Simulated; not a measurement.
## Geometry relaxation, with input and output: GaP (part 2 of 5)

GaP (30 atoms in the cell); DFT PBE, scalar-relativistic, plane waves, PAW; cutoff 420 eV, 1×1×6 k-mesh, Gaussian smearing of 0.05 eV, collinear spins. The structure derives from an entry of the Crystallography Open Database. The run did not end well. It belongs to a series of runs on one base structure; here: wire along [0 0 1], 30 atoms a period. The run did not end well; see the last part.

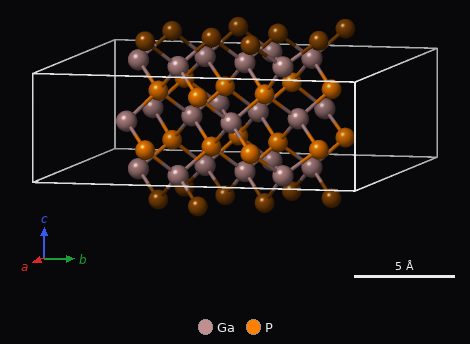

**Figure 1.** The geometry at step 2 of the log (ball-and-stick view of the cell of the calculation, with the vacuum cut short, seen slightly off an axis; neighbours outside the cell are drawn fainter).

Output, continued:
```
SCF iter  50: F=—  HF=-68071.267824 eV  |F-HF|=—  |Δ(HF+E_count)|=   1.10e-3  Δρ=4.68e-5 (↑4.42e-5 ↓4.68e-5)  dr2=1.34e-3  dr2_m=8.49e-6  M=1.925 μB ∫|m|=6.039 μB  ethr=2.29e-8  ⟨swp⟩=8.4  Hψ=7289  notcnv=0
SCF iter  51: F=—  HF=-68071.267714 eV  |F-HF|=—  |Δ(HF+E_count)|=   1.10e-4  Δρ=1.24e-5 (↑9.26e-6 ↓1.24e-5)  dr2=2.61e-5  dr2_m=7.10e-7  M=1.919 μB ∫|m|=6.032 μB  ethr=2.29e-8  ⟨swp⟩=6.6  Hψ=5273  notcnv=0
SCF iter  52: F=—  HF=-68071.267712 eV  |F-HF|=—  |Δ(HF+E_count)|=   2.03e-6  Δρ=3.03e-6 (↑3.03e-6 ↓1.75e-6)  dr2=2.12e-6  dr2_m=4.56e-8  M=1.919 μB ∫|m|=6.033 μB  ethr=9.67e-9  ⟨swp⟩=3.9  Hψ=4200  notcnv=0
SCF iter  53: F=—  HF=-68071.267712 eV  |F-HF|=—  |Δ(HF+E_count)|=   1.97e-8  Δρ=8.14e-7 (↑4.93e-7 ↓8.14e-7)  dr2=2.32e-7  dr2_m=2.82e-9  M=1.919 μB ∫|m|=6.033 μB  ethr=7.84e-10  ⟨swp⟩=1.0  Hψ=3558  notcnv=0
SCF iter  54: F=-68071.267712 eV  HF=-68071.267712 eV  |F-HF|=2.14e-8  |Δ(HF+E_count)|=   1.05e-8  Δρ=3.00e-7 (↑3.00e-7 ↓2.33e-7)  dr2=2.40e-8  dr2_m=7.79e-10  M=1.919 μB ∫|m|=6.033 μB  ethr=3.70e-11  ⟨swp⟩=8.6  Hψ=9376  notcnv=0
SCF iter  55: F=-68071.267712 eV  HF=-68071.267712 eV  |F-HF|=2.14e-8  |Δ(HF+E_count)|=  2.91e-11  Δρ=3.00e-7 (↑3.00e-7 ↓2.33e-7)  dr2=2.40e-8  dr2_m=7.79e-10  M=1.919 μB ∫|m|=6.033 μB  ethr=8.89e-12  ⟨swp⟩=7.0  Hψ=9249  notcnv=0
SCF 1 converged in 55 iterations: F = -68071.267712 eV  dr2 = 2.40e-8
  greatest PAW one-centre occupation: 0.995 electrons in one spin orbital (limit 2), on the Ga atom at site 17 (counted from 0), in its partial waves of l = 2
relax step   1: F+E_penalty+E_count = -68071.26771205 eV  Δ(F+E_penalty+E_count) = +0.000e0 eV  max|allowed force component| = 1.466e0 eV/Å  Δτ_max = 0.0000 Å  P = -0.289 GPa  Ω = 1935.254 Å³  fix = [a, b, alpha, beta, gamma]  reactions: a -0.295, b -0.314 GPa; alpha -0.052, beta -0.050, gamma +0.023 GPa/rad  (55 SCF iters, dr2 threshold 1.00e-7 eV, accepted)
Crystal: 30 atoms, lattice volume = 1932.391 Å³
Basis set: ecut = 420 eV, 37731 PW (Γ), exchange–correlation on 250×256×80 points (8 copies of the dense FFT grid, shifted against one another)
Initial density: handed on by an earlier stage of this run
Starting moments: Σ|m| = 9 μB on 30 of 30 sites; this step starts from the density that it was given
Initial wavefunctions: those handed on with the density
iter 1 solved again at ethr=7.12e-5 eV; its pass at ethr=3.10e-3 eV (dr2=1.92e-1 eV) is discarded
SCF iter   1: F=—  HF=-68072.146851 eV  |F-HF|=—  |Δ(HF+E_count)|=         —  Δρ=3.74e-3 (↑2.17e-3 ↓3.74e-3)  dr2=1.89e-1  dr2_m=1.30e-1  M=1.854 μB ∫|m|=5.782 μB  β_m=0.30  ethr=7.12e-5  ⟨swp⟩=7.9  Hψ=6044  notcnv=0  defer=7
preconditioner: auto → Resta (q_TF=auto, 1.965 Å⁻¹)  ε∞=2.1  [insulator: Δε(μ)=0.055 eV  Ē_g=13.065 eV  σ=0.050 eV  W_gap=0.56  n_scr=246 (ndim 8)  ℏωp=13.9 eV  f_vac=0.578  D(μ)=6.53/eV (n_scr^D=20)  ε∞_Penn≈2.1  vacuum switching on, ρ_ref=1.2e-2 e/Å³]
spin=Collinear: Resta preconditioning applied to the charge; magnetization (m = ρ↑ − ρ↓) channel mixes plain (no charge-response kernel on spin).
SCF iter   2: F=—  HF=-68072.194620 eV  |F-HF|=—  |Δ(HF+E_count)|=   4.78e-2  Δρ=2.62e-3 (↑1.53e-3 ↓2.62e-3)  dr2=2.11e-1  dr2_m=6.46e-2  M=1.833 μB ∫|m|=5.742 μB  β_m=0.35  ethr=7.00e-5  ⟨swp⟩=4.2  Hψ=1941  notcnv=0  defer=68
SCF iter   3: F=—  HF=-68072.258229 eV  |F-HF|=—  |Δ(HF+E_count)|=   6.36e-2  Δρ=1.86e-3 (↑1.27e-3 ↓1.86e-3)  dr2=5.69e-1  dr2_m=3.12e-2  M=1.920 μB ∫|m|=5.818 μB  β_m=0.21  ethr=7.00e-5  ⟨swp⟩=3.8  Hψ=1820  notcnv=0  defer=117
SCF iter   4: F=—  HF=-68072.233107 eV  |F-HF|=—  |Δ(HF+E_count)|=   2.51e-2  Δρ=7.96e-4 (↑5.72e-4 ↓7.96e-4)  dr2=1.26e-2  dr2_m=7.01e-3  M=1.874 μB ∫|m|=5.739 μB  β_m=0.29  ethr=7.00e-5  ⟨swp⟩=1.5  Hψ=1537  notcnv=0  defer=192
SCF iter   5: F=—  HF=-68072.240809 eV  |F-HF|=—  |Δ(HF+E_count)|=   7.70e-3  Δρ=2.20e-4 (↑2.20e-4 ↓2.10e-4)  dr2=1.47e-2  dr2_m=4.76e-4  M=1.881 μB ∫|m|=5.702 μB  β_m=0.25  ethr=4.68e-6  ⟨swp⟩=2.2  Hψ=1716  notcnv=0  defer=192
SCF iter   6: F=—  HF=-68072.240602 eV  |F-HF|=—  |Δ(HF+E_count)|=   2.07e-4  Δρ=1.54e-4 (↑1.54e-4 ↓1.44e-4)  dr2=3.44e-3  dr2_m=2.52e-4  M=1.864 μB ∫|m|=5.680 μB  β_m=0.25  ethr=4.68e-6  ⟨swp⟩=2.0  Hψ=1371  notcnv=0  defer=192
SCF iter   7: F=—  HF=-68072.240777 eV  |F-HF|=—  |Δ(HF+E_count)|=   1.75e-4  Δρ=1.14e-4 (↑1.11e-4 ↓1.14e-4)  dr2=3.32e-4  dr2_m=1.72e-4  M=1.870 μB ∫|m|=5.673 μB  β_m=0.38  ethr=1.28e-6  ⟨swp⟩=2.0  Hψ=1323  notcnv=0  defer=192
SCF iter   8: F=—  HF=-68072.240753 eV  |F-HF|=—  |Δ(HF+E_count)|=   2.40e-5  Δρ=8.47e-5 (↑8.47e-5 ↓8.43e-5)  dr2=7.66e-4  dr2_m=1.01e-4  M=1.871 μB ∫|m|=5.653 μB  β_m=0.38  ethr=1.23e-7  ⟨swp⟩=2.6  Hψ=1860  notcnv=0  defer=196
SCF iter   9: F=—  HF=-68072.240960 eV  |F-HF|=—  |Δ(HF+E_count)|=   2.06e-4  Δρ=6.29e-5 (↑6.15e-5 ↓6.29e-5)  dr2=2.70e-4  dr2_m=5.96e-5  M=1.872 μB ∫|m|=5.640 μB  β_m=0.39  ethr=1.23e-7  ⟨swp⟩=2.0  Hψ=1560  notcnv=0  defer=196
SCF iter  10: F=—  HF=-68072.241135 eV  |F-HF|=—  |Δ(HF+E_count)|=   1.75e-4  Δρ=4.30e-5 (↑4.30e-5 ↓3.77e-5)  dr2=7.92e-5  dr2_m=2.60e-5  M=1.873 μB ∫|m|=5.621 μB  β_m=0.39  ethr=9.99e-8  ⟨swp⟩=2.0  Hψ=1615  notcnv=0  defer=198
SCF iter  11: F=—  HF=-68072.241211 eV  |F-HF|=—  |Δ(HF+E_count)|=   7.60e-5  Δρ=3.00e-5 (↑2.78e-5 ↓3.00e-5)  dr2=4.12e-5  dr2_m=1.27e-5  M=1.872 μB ∫|m|=5.607 μB  β_m=0.41  ethr=2.93e-8  ⟨swp⟩=2.9  Hψ=1924  notcnv=0  defer=203
SCF iter  12: F=—  HF=-68072.241244 eV  |F-HF|=—  |Δ(HF+E_count)|=   3.30e-5  Δρ=2.54e-5 (↑2.54e-5 ↓2.02e-5)  dr2=4.26e-5  dr2_m=7.85e-6  M=1.874 μB ∫|m|=5.601 μB  β_m=0.42  ethr=1.53e-8  ⟨swp⟩=2.8  Hψ=1615  notcnv=0  defer=203
SCF iter  13: F=—  HF=-68072.241272 eV  |F-HF|=—  |Δ(HF+E_count)|=   2.86e-5  Δρ=1.60e-5 (↑1.52e-5 ↓1.60e-5)  dr2=1.22e-5  dr2_m=3.79e-6  M=1.873 μB ∫|m|=5.589 μB  β_m=0.47  ethr=1.53e-8  ⟨swp⟩=2.2  Hψ=1745  notcnv=0  defer=203
SCF iter  14: F=—  HF=-68072.241282 eV  |F-HF|=—  |Δ(HF+E_count)|=   1.01e-5  Δρ=1.28e-5 (↑1.16e-5 ↓1.28e-5)  dr2=1.68e-5  dr2_m=2.21e-6  M=1.872 μB ∫|m|=5.584 μB  β_m=0.46  ethr=4.51e-9  ⟨swp⟩=2.9  Hψ=1637  notcnv=0  defer=203
SCF iter  15: F=—  HF=-68072.241288 eV  |F-HF|=—  |Δ(HF+E_count)|=   5.90e-6  Δρ=1.03e-5 (↑9.34e-6 ↓1.03e-5)  dr2=2.23e-5  dr2_m=1.39e-6  M=1.874 μB ∫|m|=5.582 μB  β_m=0.39  ethr=4.51e-9  ⟨swp⟩=2.0  Hψ=1566  notcnv=0  defer=203
SCF iter  16: F=—  HF=-68072.241291 eV  |F-HF|=—  |Δ(HF+E_count)|=   2.61e-6  Δρ=7.36e-6 (↑7.24e-6 ↓7.36e-6)  dr2=3.37e-6  dr2_m=8.72e-7  M=1.873 μB ∫|m|=5.579 μB  β_m=0.53  ethr=4.51e-9  ⟨swp⟩=2.0  Hψ=1556  notcnv=0  defer=203
iter 17 did not close the SCF: its close was put off for a magnetic moment that had not settled (scf_convergence_deferred on its scf_iter line)
SCF iter  17: F=-68072.241294 eV  HF=-68072.241295 eV  |F-HF|=9.76e-7  |Δ(HF+E_count)|=   3.85e-6  Δρ=4.80e-6 (↑4.80e-6 ↓4.66e-6)  dr2=1.87e-6  dr2_m=3.44e-7  M=1.873 μB ∫|m|=5.575 μB  β_m=0.54  ethr=1.11e-9  ⟨swp⟩=25.1  Hψ=14294  notcnv=0
iter 18 did not close the SCF: its close was put off for a magnetic moment that had not settled (scf_convergence_deferred on its scf_iter line)
SCF iter  18: F=-68072.241295 eV  HF=-68072.241296 eV  |F-HF|=7.33e-7  |Δ(HF+E_count)|=   1.57e-6  Δρ=3.14e-6 (↑2.70e-6 ↓3.14e-6)  dr2=1.09e-6  dr2_m=1.22e-7  M=1.873 μB ∫|m|=5.573 μB  β_m=0.49  ethr=6.93e-10  ⟨swp⟩=9.9  Hψ=9884  notcnv=0
iter 19 did not close the SCF: its close was put off for a magnetic moment that had not settled (scf_convergence_deferred on its scf_iter line)
SCF iter  19: F=-68072.241296 eV  HF=-68072.241297 eV  |F-HF|=9.75e-7  |Δ(HF+E_count)|=   3.90e-7  Δρ=2.43e-6 (↑2.42e-6 ↓2.43e-6)  dr2=1.24e-6  dr2_m=7.80e-8  M=1.873 μB ∫|m|=5.572 μB  β_m=0.42  ethr=4.04e-10  ⟨swp⟩=9.0  Hψ=9461  notcnv=0
iter 20 did not close the SCF: its close was put off for a magnetic moment that had not settled (scf_convergence_deferred on its scf_iter line)
SCF iter  20: F=-68072.241297 eV  HF=-68072.241297 eV  |F-HF|=1.51e-7  |Δ(HF+E_count)|=   1.80e-7  Δρ=2.01e-6 (↑1.39e-6 ↓2.01e-6)  dr2=2.86e-7  dr2_m=4.15e-8  M=1.873 μB ∫|m|=5.572 μB  β_m=0.37  ethr=4.04e-10  ⟨swp⟩=8.1  Hψ=9323  notcnv=0
SCF iter  21: F=-68072.241297 eV  HF=-68072.241297 eV  |F-HF|=6.09e-8  |Δ(HF+E_count)|=   8.99e-8  Δρ=1.34e-6 (↑1.33e-6 ↓1.34e-6)  dr2=1.42e-7  dr2_m=2.60e-8  M=1.873 μB ∫|m|=5.571 μB  ethr=1.06e-10  ⟨swp⟩=8.0  Hψ=8904  notcnv=0
the starting moments were not kept: 4 of 30 ended reversed and 10 kept their direction, counting a site from 0.1 of the cell's largest site moment. The largest reversed, site 14 (counted from 0, in the order of the report's site_moments_mub), started with +0.3 μB and closes at -2.7e-1 μB in its sphere.
SCF 2 converged in 21 iterations: F = -68072.241297 eV  dr2 = 1.42e-7
relax step   2: F+E_penalty+E_count = -68072.24129674 eV  Δ(F+E_penalty+E_count) = -9.736e-1 eV  max|allowed force component| = 1.156e0 eV/Å  Δτ_max = 0.1967 Å  P = -0.304 GPa  Ω = 1932.391 Å³  energy of the carried Pulay correction = +2.014e-4 eV  fix = [a, b, alpha, beta, gamma]  reactions: a -0.316, b -0.320 GPa; alpha +0.016, beta +0.023, gamma +0.049 GPa/rad  (21 SCF iters, dr2 threshold 3.00e-6 eV, accepted)
Crystal: 30 atoms, lattice volume = 1927.408 Å³
Basis set: ecut = 420 eV, 37643 PW (Γ), exchange–correlation on 250×256×80 points (8 copies of the dense FFT grid, shifted against one another)
iter 1 solved again at ethr=8.32e-5 eV; its pass at ethr=3.10e-3 eV (dr2=2.25e-1 eV) is discarded
```

Time and hardware: the PBE cell relaxation behind this (30 atoms in its input) was stopped at its time limit after 41 min of wall time on 4 threads of Intel Xeon at 2.7 GHz, with a peak memory of 8.5 GiB. Command: `dft run input.yaml --threads 4 --pin off --max-ram 11264MiB --backend cpu --events-out ev --progress --plain --runs-dir out`. The host was shared, and the program was a development build.
